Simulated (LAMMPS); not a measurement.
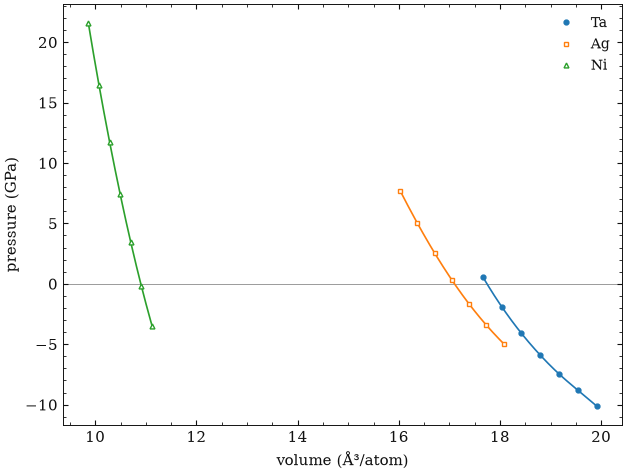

Computed with LAMMPS 22 Jul 2025 update 4: interatomic potential or force field; energies at scaled volumes of the given cell, shape and fractions fixed unless a setting frees them, counted from the fit's minimum, third-order Birch-Murnaghan fit.

| setting | value |
| --- | --- |
| method | EAM |
| potentials | Zhou04_create_eam |

Pressure against volume, with one curve for each element, for Ag, Ni and Ta (all in space group Fm-3m (No. 225)).

The fitted equilibrium volumes, smallest first, are Ni 10.900, Ag 17.101, Ta 17.739 Å³/atom. The fitted bulk moduli, smallest first, are Ag 103.0, Ta 120.1, Ni 182.0 GPa. For Ta, the pressure falls from 0.57 GPa at volume 17.66 Å³/atom to −10.14 GPa at 19.92 Å³/atom, and changes sign near 17.75 Å³/atom. For Ag, the pressure falls from 7.71 GPa at volume 16.03 Å³/atom to −4.95 GPa at 18.07 Å³/atom, and changes sign near 17.10 Å³/atom. For Ni, the pressure falls from 21.60 GPa at volume 9.86 Å³/atom to −3.46 GPa at 11.12 Å³/atom, and changes sign near 10.90 Å³/atom.

Input of one of the runs behind the figure:
```
units metal
atom_style atomic
boundary p p p
atom_modify map array
read_data data.Ag
pair_style eam/alloy
pair_coeff * * Ag.eam.alloy Ag
neighbor 2.0 bin
neigh_modify every 1 delay 0 check yes one 10000 page 200000
thermo_style custom step temp pe ke etotal press pxx pyy pzz pyz pxz pxy lx ly lz xy xz yz fmax
thermo_modify norm no format float %.10g
thermo 1
dump d all custom 1 dump.txt id type xsu ysu zsu fx fy fz
dump_modify d sort id format float %.9g
run 0
undump d
thermo 0
thermo_style custom step pe press vol pxx pyy pzz pyz pxz pxy fmax
thermo_modify norm no format float %.10g
change_box all x scale 0.979586108716 y scale 0.979586108716 z scale 0.979586108716 xy final $(xy*0.979586108716) xz final $(xz*0.979586108716) yz final $(yz*0.979586108716) remap units box
run 0
print "eos $(vol/atoms:%.8f) $(pe/atoms:%.9f) $(press:%.4f)"
change_box all x scale 1.007042485551 y scale 1.007042485551 z scale 1.007042485551 xy final $(xy*1.007042485551) xz final $(xz*1.007042485551) yz final $(yz*1.007042485551) remap units box
run 0
print "eos $(vol/atoms:%.8f) $(pe/atoms:%.9f) $(press:%.4f)"
change_box all x scale 1.006896769663 y scale 1.006896769663 z scale 1.006896769663 xy final $(xy*1.006896769663) xz final $(xz*1.006896769663) yz final $(yz*1.006896769663) remap units box
run 0
print "eos $(vol/atoms:%.8f) $(pe/atoms:%.9f) $(press:%.4f)"
change_box all x scale 1.006756961724 y scale 1.006756961724 z scale 1.006756961724 xy final $(xy*1.006756961724) xz final $(xz*1.006756961724) yz final $(yz*1.006756961724) remap units box
run 0
print "eos $(vol/atoms:%.8f) $(pe/atoms:%.9f) $(press:%.4f)"
change_box all x scale 1.006622709560 y scale 1.006622709560 z scale 1.006622709560 xy final $(xy*1.006622709560) xz final $(xz*1.006622709560) yz final $(yz*1.006622709560) remap units box
run 0
print "eos $(vol/atoms:%.8f) $(pe/atoms:%.9f) $(press:%.4f)"
change_box all x scale 1.006493688448 y scale 1.006493688448 z scale 1.006493688448 xy final $(xy*1.006493688448) xz final $(xz*1.006493688448) yz final $(yz*1.006493688448) remap units box
run 0
print "eos $(vol/atoms:%.8f) $(pe/atoms:%.9f) $(press:%.4f)"
change_box all x scale 1.006369598483 y scale 1.006369598483 z scale 1.006369598483 xy final $(xy*1.006369598483) xz final $(xz*1.006369598483) yz final $(yz*1.006369598483) remap units box
run 0
print "eos $(vol/atoms:%.8f) $(pe/atoms:%.9f) $(press:%.4f)"
```

Launched with:
```bash
python create_eam.py -n Ag
lmp -in in.lammps -log none -nocite
```

Run times: 3 timed runs behind this needed 0.09 to 0.21 s of wall time each, on one thread of various Arm Neoverse and Intel Xeon processors. The hosts were shared with other jobs, which can slow a run.
